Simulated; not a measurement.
# Calculations on SiNi

## 1. Relaxation

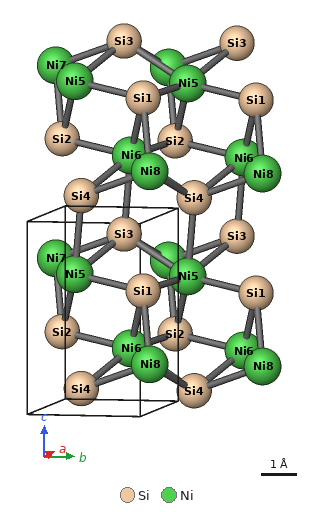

A crystal of SiNi (set up in Pnma), before the relaxation. The picture is a ball-and-stick view of the cell of the calculation, repeated 1 × 2 × 2 with one cell outlined, seen from a free direction.

Method: DFT PBE, scalar-relativistic, plane waves, PAW.

The input:
```yaml
crystal:
  lattice:
    - [5.14153507, 0.0, 0.0]
    - [0.0, 3.32129709, 0.0]
    - [0.0, 0.0, 5.56977526]
  atoms:
    - { symbol: Si, position: [0.82108937, 0.75, 0.58232443] }
    - { symbol: Si, position: [0.17891063, 0.25, 0.41767557] }
    - { symbol: Si, position: [0.32108937, 0.75, 0.91767557] }
    - { symbol: Si, position: [0.67891063, 0.25, 0.08232443] }
    - { symbol: Ni, position: [0.50794985, 0.25, 0.68852056] }
    - { symbol: Ni, position: [0.49205015, 0.75, 0.31147944] }
    - { symbol: Ni, position: [0.00794985, 0.25, 0.81147944] }
    - { symbol: Ni, position: [0.99205015, 0.75, 0.18852056] }
basis:
  ecutwfc: 420
kpoints:
  mp_grid: { grid: [8, 10, 6] }
hamiltonian:
  xc: pbe
scf:
  occupations: { method: gaussian, width: 0.1 }
output:
  forces: true
  stress: true
  eigenvalues: true
  write_density: true
  write_potential: true
  elf: true
  volumetric_format: npy
relax:
  adjacent_minimum: "off"
  f_tol: 0.005
  max_steps: 80
  cell: { stress_tol: 0.05 }
```

Run as
```bash
dft run input.yaml --threads 4 --pin off --max-ram 8192MiB --backend cpu --events-out ev --progress --plain --runs-dir out
```

**What does the optimiser find from here?**

Over 4 accepted moves (5 points after the start) the energy falls by 5.6 meV per atom. The largest force component goes from 0.081 to 0.0041 eV/Å. Pressure: 5.20 GPa at the start and 0.01 GPa at the end. At 1 point the geometry stayed and the basis and grid were re-selected for the new cell (energy shift of 0.1 meV per atom at most each time). The largest moves relative to the cell, 0.010 Å, are those of Si1, Si2, Si3 and Si4. Si1 goes along +c. By element the largest moves are Si 0.010 Å, Ni 0.002 Å. The volume changes by +2.8 %, with a 5.142 → 5.154 Å (+0.3 %), b 3.321 → 3.376 Å (+1.6 %), c 5.570 → 5.618 Å (+0.9 %). Near-neighbour distances that change, for instance: Si1–Ni8 2.363 → 2.390 Å, Si1–Ni7 2.304 → 2.326 Å, Si1–Ni6 2.267 → 2.287 Å, Si1–Ni5 2.387 → 2.407 Å. The space group stays Pnma (No. 62). Cost: 64 s on 4 threads of Arm Neoverse V2, on a shared host, peak memory 0.76 GiB.

The end point in the same view:

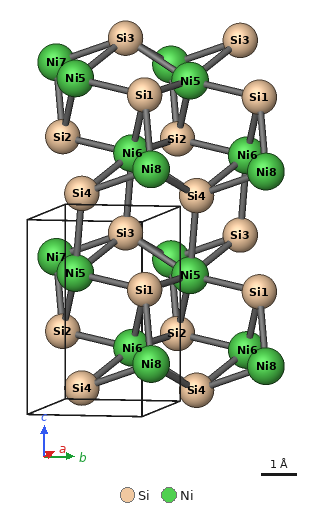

## 2. Relaxation

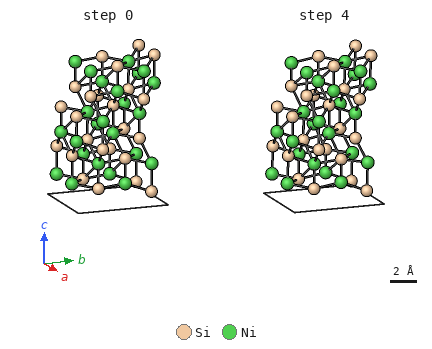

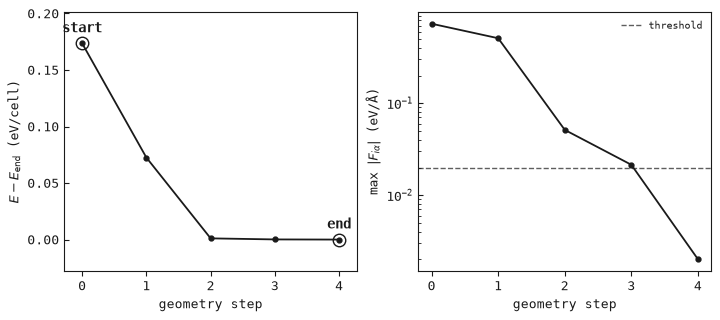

First and last geometry of a relaxation of a slab of composition SiNi (cut from the Pnma phase), with the history of the run. Style: ball-and-stick. Shown: the 2 × 1 repeat of the cell, outlined in the plane, without the vacuum, slightly off an axis.

Case: (1 0 1) slab, atoms relaxed. The slab is the (1 0 1) face of SiNi.

These are results of an electronic-structure code, DFT PBE, scalar-relativistic, plane waves, PAW, not measurements. (plane-wave cutoff 420 eV; k-point mesh 10 × 5 × 1; occupations gaussian; smearing width 0.1 eV; no spin polarisation; dipole correction; atoms relaxed in a fixed cell; force threshold 0.02 eV/Å; at most 60 steps)

### Read the history and describe the run.

It converged. The largest moves relative to the structure's centre, 0.11 Å, are those of Ni atoms. By element the largest moves are Ni 0.11 Å, Si 0.09 Å. The lattice vectors keep their values. Near-neighbour distances that change, for instance: Ni–Si 2.407 → 2.306 Å, Ni–Si 2.390 → 2.335 Å, Ni–Si 2.390 → 2.441 Å, Ni–Si 2.287 → 2.325 Å. Bond angles that change, for instance: Ni–Si–Ni 130.7° → 136.4°, Si–Ni–Si 157.0° → 162.4°, Ni–Si–Ni 89.0° → 94.1°. After 4 geometry steps the energy has fallen by 0.174 eV per cell of the calculation. The largest force component goes from 0.73 to 0.002 eV/Å. Cost: 8.1 min on 4 threads of Arm Neoverse V2, on a shared host, peak memory 2.9 GiB.

```
step  E − E(0), meV/atom  largest force component, eV/Å
   0                0.00                         0.7327
   1               -4.21                         0.5095
   2               -7.19                         0.0513
   3               -7.23                         0.0214
   4               -7.23                         0.0020
```

## 3. A change

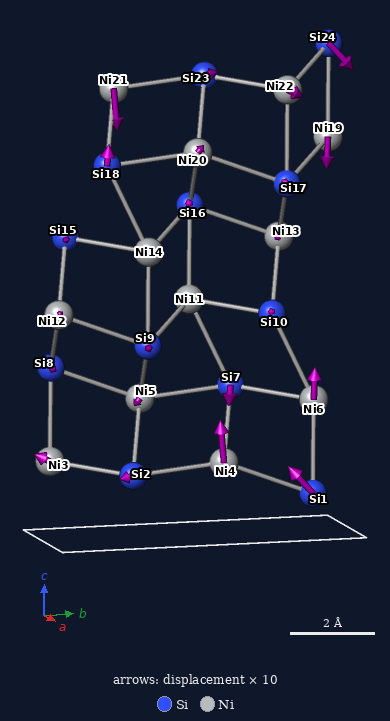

A (1 0 1) slab of SiNi as cut from the relaxed bulk. The purple arrows show how the atoms are displaced, magnified 10 times. A ball-and-stick model of the cell of the calculation, outlined in the plane, without the vacuum, seen slightly off an axis.

Method: DFT PBE, scalar-relativistic, plane waves, PAW. Settings: plane-wave cutoff 420 eV; occupations gaussian; smearing width 0.1 eV; no spin polarisation. The k-mesh is chosen for each cell (10×5×9, 10×5×1).

**Describe the change and its computed effect.**

The atoms of the slab are relaxed at the bulk's in-plane cell. The surface energy (mean of the two faces) falls from 1.85 to 1.80 J/m². The top spacing, between the Si and SiNi2 planes, goes from 0.76 to 0.73 Å (−4.0 %), the bottom one (Si to SiNi2) from 0.76 to 0.73 Å (−4.0 %). The cell doesn't change. The largest moves relative to the structure's centre, 0.11 Å, are those of Ni4 and Ni21. Ni4 goes along the normal (+c). By element the largest moves are Ni 0.11 Å, Si 0.09 Å. Among the bonded contacts that change: Ni–Si 2.407 → 2.306 to 2.409 Å, Ni–Si 2.390 → 2.335 to 2.441 Å, Ni–Si 2.287 → 2.259 to 2.325 Å, Ni–Si 2.326 → 2.324 to 2.338 Å.
